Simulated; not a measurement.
## Run report: Au, geometry relaxation (part 2 of 2)

Continued. System: Au (slab, 16 atoms in the cell). Method: DFT PBE, scalar-relativistic, plane waves, PAW, no spin polarisation; cutoff 420 eV, 6×6×1 k-mesh, Gaussian smearing of 0.1 eV. The structure derives from an entry of the Crystallography Open Database. The input holds or restrains some coordinates.

Geometry of the input (Å; fractional positions):
```
5.8805  0.0000  0.0000
-2.9402  5.0926  0.0000
0.0000  0.0000  24.2021
Au 0.3333  0.1667  0.3512
Au 0.3333  0.6667  0.3512
Au 0.8333  0.1667  0.3512
Au 0.8333  0.6667  0.3512
Au 0.6667  0.3333  0.4504
Au 0.6667  0.8333  0.4504
Au 0.1667  0.3333  0.4504
Au 0.1667  0.8333  0.4504
Au -0.0000  0.5000  0.5496
Au 0.0000  0.0000  0.5496
Au 0.5000  0.5000  0.5496
Au 0.5000  0.0000  0.5496
Au 0.3333  0.6667  0.6488
Au 0.3333  0.1667  0.6488
Au 0.8333  0.6667  0.6488
Au 0.8333  0.1667  0.6488
```

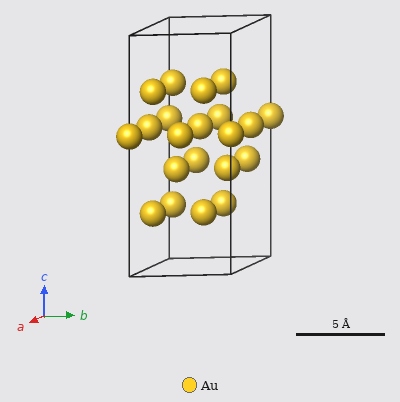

The geometry at step 2 of the log (spheres-only view of the cell of the calculation, with the vacuum cut short, seen slightly off an axis).

## Output, continued
```
  k-point 1: bands = ["-100.6826", "-100.6773", "-100.6762", "-100.6756", "-100.6756", "-100.6735", "-100.6733", "-100.6733", "-100.4371", "-100.4345", "-100.4320", "-100.4316", "-100.4316", "-100.4294", "-100.4290", "-100.4290", "-52.2124", "-52.2092", "-52.2092", "-52.2057", "-52.2036", "-52.2036", "-52.2017", "-52.1500", "-52.1480", "-52.1480", "-52.1271", "-52.1271", "-52.1212", "-52.1193", "-52.1109", "-52.1109", "-52.1068", "-52.0904", "-52.0904", "-52.0832", "-52.0782", "-52.0733", "-52.0637", "-52.0567",
      "-51.9823", "-51.9823", "-51.9800", "-51.9800", "-51.9785", "-51.9761", "-51.8955", "-51.8955", "-51.8932", "-51.8932", "-51.8884", "-51.8860", "-51.8655", "-51.8632", "-51.8589", "-51.8566", "-51.8155", "-51.8119", "-51.8054", "-51.8046", "-51.8046", "-51.8020", "-51.8012", "-51.8012", "-4.1761", "-3.0393", "-2.0878", "-2.0212", "-2.0204", "-1.8836", "-1.8836", "-1.7786", "-1.7040", "-1.7040", "-1.4643", "-1.4525", "-1.4525", "-1.3270", "-1.1942", "-1.1942",
      "-1.1889", "-1.1140", "-1.1140", "-0.6397", "-0.6397", "-0.6288", "-0.0863", "-0.0863", "-0.0191", "0.0251", "0.0860", "0.1359", "0.1573", "0.1573", "0.1789", "0.3323", "0.3576", "0.3826", "0.3927", "0.3927", "0.3990", "0.4635", "0.5531", "0.6567", "0.7291", "0.8118", "0.8265", "0.8265", "0.8472", "0.9352", "0.9352", "1.1424", "1.2501", "1.3851", "1.3851", "1.4669", "1.4698", "1.7722", "1.8037", "1.8387",
      "1.8387", "1.9176", "1.9863", "2.0434", "2.0434", "2.0507", "2.2056", "2.2433", "2.2433", "2.3761", "2.3761", "2.4096", "2.4211", "2.4349", "2.4986", "2.5011", "2.5011", "2.5755", "2.5789", "2.5789", "2.6609", "2.6854", "2.6854", "2.7479", "2.8129", "2.8347", "2.8347", "3.1455", "3.6937", "3.7615", "4.4699", "4.4699", "5.0429", "5.0429", "5.0742", "5.3465", "6.1088", "6.1088", "6.9078", "6.9078",
      "7.2768", "7.9889", "7.9889", "8.0755", "8.4119", "8.4119", "8.9536", "9.1128", "9.2142", "9.2142", "9.5355", "10.0655", "10.5294", "10.5793", "10.8896", "10.8896", "11.5142", "12.0440", "12.3280", "12.4080", "12.4080", "12.7695", "12.8010"]
  k-point 2: bands = ["-100.6813", "-100.6776", "-100.6765", "-100.6756", "-100.6756", "-100.6742", "-100.6733", "-100.6733", "-100.4361", "-100.4335", "-100.4331", "-100.4316", "-100.4316", "-100.4305", "-100.4290", "-100.4290", "-52.2059", "-52.1986", "-52.1986", "-52.1949", "-52.1933", "-52.1933", "-52.1811", "-52.1501", "-52.1501", "-52.1445", "-52.1309", "-52.1309", "-52.1277", "-52.1146", "-52.1140", "-52.1140", "-52.1021", "-52.1021", "-52.0999", "-52.0957", "-52.0877", "-52.0805", "-52.0775", "-52.0622",
      "-51.9709", "-51.9709", "-51.9687", "-51.9687", "-51.9551", "-51.9527", "-51.9073", "-51.9073", "-51.9049", "-51.9049", "-51.8898", "-51.8874", "-51.8822", "-51.8798", "-51.8652", "-51.8628", "-51.8132", "-51.8098", "-51.8074", "-51.8045", "-51.8045", "-51.8041", "-51.8011", "-51.8011", "-3.6078", "-2.5084", "-2.2040", "-1.7083", "-1.6123", "-1.5609", "-1.5609", "-1.5463", "-1.4232", "-1.4232", "-1.3585", "-1.1702", "-1.1446", "-1.1446", "-1.0085", "-0.8993",
      "-0.8993", "-0.6934", "-0.6934", "-0.5059", "-0.5059", "-0.4709", "-0.3405", "-0.2369", "-0.2369", "-0.1141", "-0.0647", "0.1033", "0.1613", "0.1613", "0.3179", "0.3487", "0.3716", "0.3848", "0.4452", "0.4452", "0.4864", "0.4889", "0.4889", "0.5230", "0.5457", "0.6693", "0.6807", "0.7163", "0.7163", "0.9354", "0.9603", "1.0580", "1.1788", "1.1963", "1.1963", "1.2197", "1.3044", "1.3044", "1.4091", "1.4180",
      "1.4618", "1.4618", "1.5025", "1.6953", "1.7368", "1.7368", "1.7431", "1.7811", "1.8042", "1.9359", "1.9359", "2.0018", "2.0113", "2.0113", "2.0830", "2.1728", "2.2000", "2.2520", "2.2713", "2.3435", "2.4357", "2.4357", "2.5976", "2.6224", "2.6224", "2.6623", "2.7196", "2.8201", "2.8201", "3.8931", "4.4040", "4.4040", "4.4496", "4.9933", "4.9933", "6.0863", "6.2355", "6.2355", "6.5062", "8.0877",
      "8.0877", "8.3657", "8.3657", "9.1080", "9.2642", "9.2642", "9.4543", "10.0259", "10.4254", "10.4254", "10.8179", "10.9910", "11.0185", "11.1460", "11.5555", "11.5555", "11.7790", "11.9886", "11.9886", "12.1790", "12.7769", "12.8060", "12.8825"]
  k-point 6: bands = ["-100.6786", "-100.6786", "-100.6786", "-100.6748", "-100.6748", "-100.6748", "-100.6744", "-100.6729", "-100.4338", "-100.4338", "-100.4338", "-100.4312", "-100.4312", "-100.4312", "-100.4309", "-100.4283", "-52.1941", "-52.1941", "-52.1941", "-52.1809", "-52.1808", "-52.1736", "-52.1582", "-52.1582", "-52.1582", "-52.1446", "-52.1346", "-52.1346", "-52.1346", "-52.1239", "-52.1231", "-52.1094", "-52.1094", "-52.1094", "-52.0961", "-52.0961", "-52.0961", "-52.0819", "-52.0819", "-52.0819",
      "-51.9507", "-51.9486", "-51.9482", "-51.9462", "-51.9328", "-51.9328", "-51.9328", "-51.9305", "-51.9305", "-51.9305", "-51.8841", "-51.8841", "-51.8841", "-51.8818", "-51.8818", "-51.8818", "-51.8088", "-51.8088", "-51.8088", "-51.8055", "-51.8055", "-51.8055", "-51.8030", "-51.7996", "-2.3567", "-2.3567", "-2.3567", "-1.5685", "-1.5685", "-1.5685", "-1.0088", "-1.0070", "-0.9511", "-0.8743", "-0.8743", "-0.8743", "-0.8271", "-0.8271", "-0.8271", "-0.6190",
      "-0.6190", "-0.6190", "-0.4839", "-0.4775", "-0.4257", "-0.4257", "-0.4257", "-0.2875", "-0.2735", "-0.2554", "-0.2554", "-0.2554", "-0.0213", "-0.0213", "-0.0213", "0.1660", "0.1660", "0.1660", "0.2016", "0.2016", "0.2016", "0.2795", "0.2815", "0.3716", "0.3716", "0.3716", "0.7456", "0.7456", "0.7559", "0.7568", "0.7652", "0.7652", "0.7652", "0.8648", "0.8648", "0.8648", "1.1555", "1.1555", "1.1555", "1.3275",
      "1.3275", "1.3275", "1.3778", "1.5601", "1.5635", "1.5825", "1.5825", "1.5825", "1.9147", "1.9147", "1.9147", "2.0875", "2.0875", "2.0875", "2.1404", "2.2285", "2.2285", "2.2285", "2.3908", "2.3908", "2.3908", "2.3937", "2.3942", "2.3942", "2.3942", "2.4557", "2.4567", "2.4893", "2.4893", "2.4893", "3.6469", "3.6469", "3.6469", "5.6538", "5.6538", "5.6538", "7.2418", "7.2651", "7.2652", "7.8227",
      "8.5979", "8.5979", "8.5979", "9.1962", "9.1971", "9.8983", "10.4377", "10.4377", "10.4377", "10.8243", "10.8254", "11.3305", "11.3305", "11.3305", "11.5993", "12.1565", "12.1565", "12.1565", "12.2634", "12.2634", "12.2634", "12.8003", "12.8025"]
--- Relaxed structure (3 steps of the walk, 2 accepted, 0 SCFs on fresh bases) ---
  F+E_penalty+E_count = -210386.47044190 eV   max|allowed force component| = 6.175e-3 eV/Å
  atoms:
    - { symbol: Au, position: [0.3333333333333333, 0.16666666666666663, 0.35120972289999997] }
    - { symbol: Au, position: [0.3333333333333333, 0.6666666666666665, 0.35120972289999997] }
    - { symbol: Au, position: [0.8333333333333334, 0.16666666666666663, 0.35120972289999997] }
    - { symbol: Au, position: [0.8333333333333334, 0.6666666666666666, 0.35120972289999997] }
    - { symbol: Au, position: [0.6666666666666667, 0.33333333333333337, 0.45040324099999995] }
    - { symbol: Au, position: [0.6666666666666665, 0.8333333333333331, 0.45040324099999995] }
    - { symbol: Au, position: [0.16666666666666666, 0.33333333333333337, 0.45040324099999995] }
    - { symbol: Au, position: [0.16666666666666655, 0.8333333333333331, 0.45040324099999995] }
    - { symbol: Au, position: [-5.551115123125783e-17, 0.49999999999999994, 0.5480611328297443] }
    - { symbol: Au, position: [5.782411586050827e-18, 1.0408340855860841e-17, 0.5480611328297443] }
    - { symbol: Au, position: [0.49999999999999994, 0.5, 0.5480611328297443] }
    - { symbol: Au, position: [0.5, 1.0408340855456946e-17, 0.5480611328297443] }
    - { symbol: Au, position: [0.3333333333333333, 0.6666666666666665, 0.6474439374462528] }
    - { symbol: Au, position: [0.3333333333333333, 0.16666666666666663, 0.6474439374462528] }
    - { symbol: Au, position: [0.8333333333333334, 0.6666666666666666, 0.6474439374462528] }
    - { symbol: Au, position: [0.8333333333333334, 0.16666666666666663, 0.6474439374462528] }
```

## Trajectory as extended XYZ (Å, eV, eV/Å), 3 frames, from step=1 to step=3
```
16
Lattice="5.8805 0.0000 0.0000 -2.9402 5.0926 0.0000 0.0000 0.0000 24.2021" Properties=species:S:1:pos:R:3:forces:R:3 step=1 energy=-210386.46105
Au    1.4701    0.8488    8.5000    0.0000   0.0000  -0.0160
Au    0.0000    3.3951    8.5000    0.0000   0.0000  -0.0160
Au    4.4103    0.8488    8.5000    0.0000   0.0000  -0.0160
Au    2.9402    3.3951    8.5000    0.0000   0.0000  -0.0160
Au    2.9402    1.6975   10.9007    0.0000   0.0000   0.1429
Au    1.4701    4.2439   10.9007    0.0000   0.0000   0.1429
Au    0.0000    1.6975   10.9007    0.0000   0.0000   0.1429
Au   -1.4701    4.2439   10.9007    0.0000   0.0000   0.1429
Au   -1.4701    2.5463   13.3014    0.0000   0.0000  -0.1429
Au    0.0000    0.0000   13.3014    0.0000   0.0000  -0.1429
Au    1.4701    2.5463   13.3014    0.0000   0.0000  -0.1429
Au    2.9402    0.0000   13.3014    0.0000   0.0000  -0.1429
Au    0.0000    3.3951   15.7021    0.0000   0.0000   0.0160
Au    1.4701    0.8488   15.7021    0.0000   0.0000   0.0160
Au    2.9402    3.3951   15.7021    0.0000   0.0000   0.0160
Au    4.4103    0.8488   15.7021    0.0000   0.0000   0.0160
16
Lattice="5.8805 0.0000 0.0000 -2.9402 5.0926 0.0000 0.0000 0.0000 24.2021" Properties=species:S:1:pos:R:3:forces:R:3 step=2 energy=-210386.44984 accepted=F
Au    1.4701    0.8488    8.5000    0.0000   0.0000  -0.0059
Au    0.0000    3.3951    8.5000    0.0000   0.0000  -0.0059
Au    4.4103    0.8488    8.5000    0.0000   0.0000  -0.0059
Au    2.9402    3.3951    8.5000    0.0000   0.0000  -0.0059
Au    2.9402    1.6975   10.9007    0.0000   0.0000  -0.2024
Au    1.4701    4.2439   10.9007    0.0000   0.0000  -0.2024
Au    0.0000    1.6975   10.9007    0.0000   0.0000  -0.2024
Au   -1.4701    4.2439   10.9007    0.0000   0.0000  -0.2024
Au   -1.4701    2.5463   13.2160    0.0000   0.0000   0.2409
Au    0.0000    0.0000   13.2160    0.0000   0.0000   0.2409
Au    1.4701    2.5463   13.2160    0.0000   0.0000   0.2409
Au    2.9402    0.0000   13.2160    0.0000   0.0000   0.2409
Au    0.0000    3.3951   15.6301    0.0000   0.0000  -0.0326
Au    1.4701    0.8488   15.6301    0.0000   0.0000  -0.0326
Au    2.9402    3.3951   15.6301    0.0000   0.0000  -0.0326
Au    4.4103    0.8488   15.6301    0.0000   0.0000  -0.0326
16
Lattice="5.8805 0.0000 0.0000 -2.9402 5.0926 0.0000 0.0000 0.0000 24.2021" Properties=species:S:1:pos:R:3:forces:R:3 step=3 energy=-210386.47044
Au    1.4701    0.8488    8.5000    0.0000   0.0000  -0.0127
Au    0.0000    3.3951    8.5000    0.0000   0.0000  -0.0127
Au    4.4103    0.8488    8.5000    0.0000   0.0000  -0.0127
Au    2.9402    3.3951    8.5000    0.0000   0.0000  -0.0127
Au    2.9402    1.6975   10.9007    0.0000   0.0000   0.0072
Au    1.4701    4.2439   10.9007    0.0000   0.0000   0.0072
Au    0.0000    1.6975   10.9007    0.0000   0.0000   0.0072
Au   -1.4701    4.2439   10.9007    0.0000   0.0000   0.0072
Au   -1.4701    2.5463   13.2642    0.0000   0.0000   0.0062
Au    0.0000    0.0000   13.2642    0.0000   0.0000   0.0062
Au    1.4701    2.5463   13.2642    0.0000   0.0000   0.0062
Au    2.9402    0.0000   13.2642    0.0000   0.0000   0.0062
Au    0.0000    3.3951   15.6695    0.0000   0.0000  -0.0006
Au    1.4701    0.8488   15.6695    0.0000   0.0000  -0.0006
Au    2.9402    3.3951   15.6695    0.0000   0.0000  -0.0006
Au    4.4103    0.8488   15.6695    0.0000   0.0000  -0.0006
```

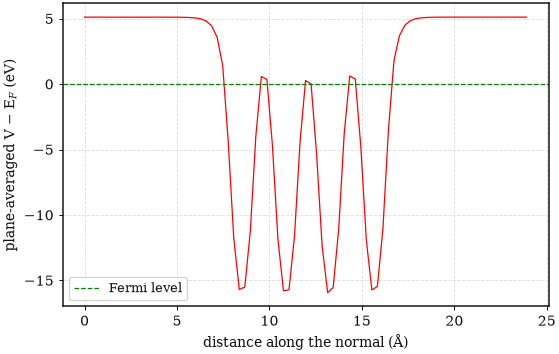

Plane average of the electrostatic potential energy of an electron across the cell, from the Fermi level. The vacuum level lies 5.12 eV above the Fermi level.

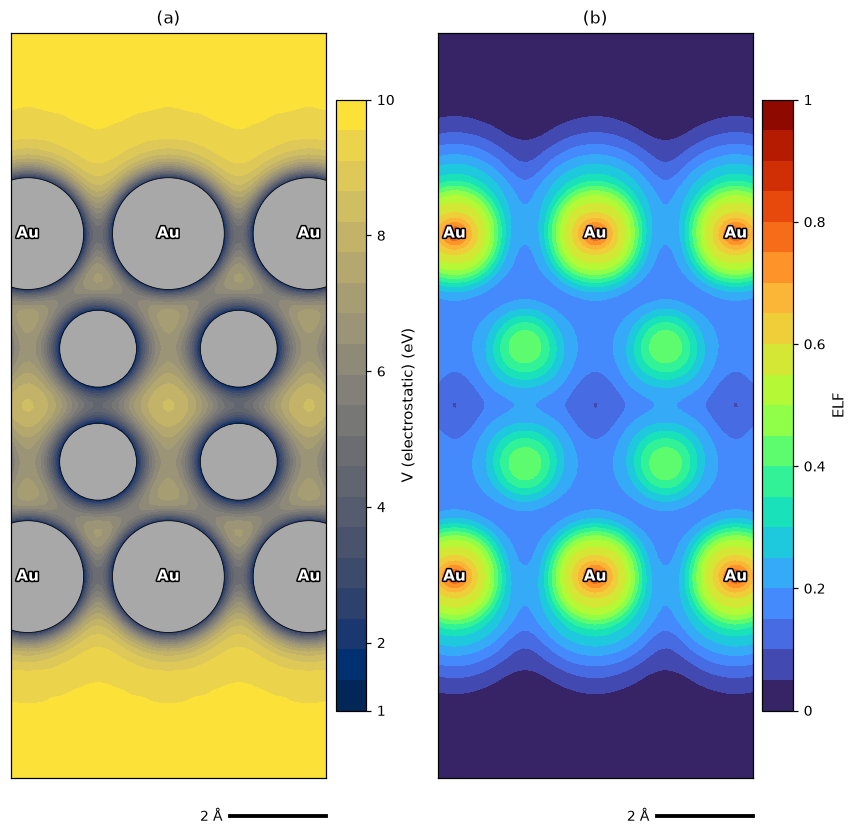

(a) electrostatic potential energy of an electron; (b) ELF on the (010) plane of the calculation cell, a cut from vacuum to vacuum. Grey discs, where drawn, cover atomic cores. Atoms in the plane: Au. The strong features right at Au lie inside the PAW spheres (semicore, d or f shells) and say nothing about bonding. The plotted fields are those of the smooth pseudo-waves, so they aren't physical inside the PAW spheres.

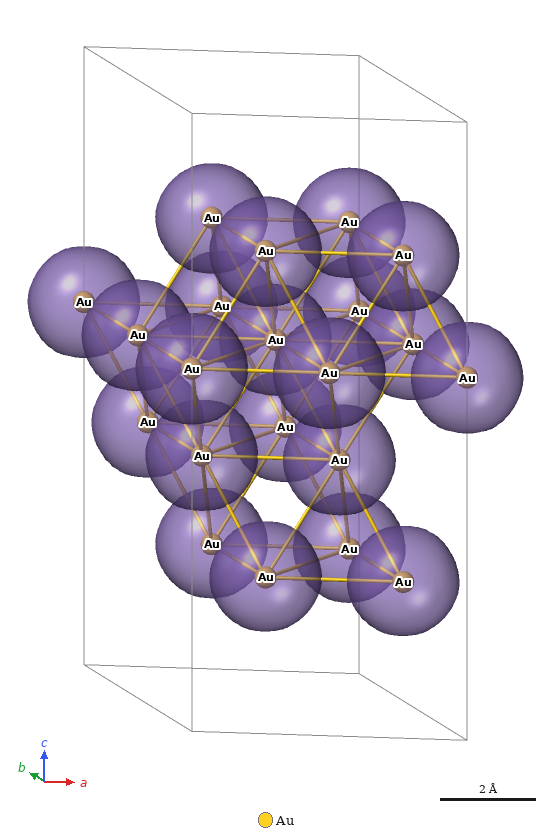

Isosurface of the valence electron density at 0.4 e/Å³ (purple), seen slightly off an axis. Sticks mark near contacts. At this value the density breaks into separate islands; it holds about 85 % of the electrons treated as valence (semicore included). It is pinched off along the Au–Au (2.91 Å) contacts. On the grid the lowest density along these lines, outside the cores, is 0.27 e/Å³ (Au–Au, 2.91 Å).

## Key numbers

- outcome: converged under the restraints of the input
- electrons treated: 304
- free energy: −210386.4704 eV
- work function, top face: 5.12 eV
- work function, bottom face: 5.12 eV
- Fermi energy: 4.518 eV
- gap on the k-point mesh: none (metallic)
- final volume: 724.78 Å³
- work function (upper face): 5.12 eV
- largest force (length of the vector) at the end, held atoms and coordinates included: 0.013 eV/Å
- wall time: 1.8 min (CPU time 7.1 min)
- peak memory: 2.7 GiB

Spin–orbit coupling is left out, which matters for Au.

Hardware: 4 threads of Arm Neoverse V1. The host was shared with other jobs. The program was a development build.
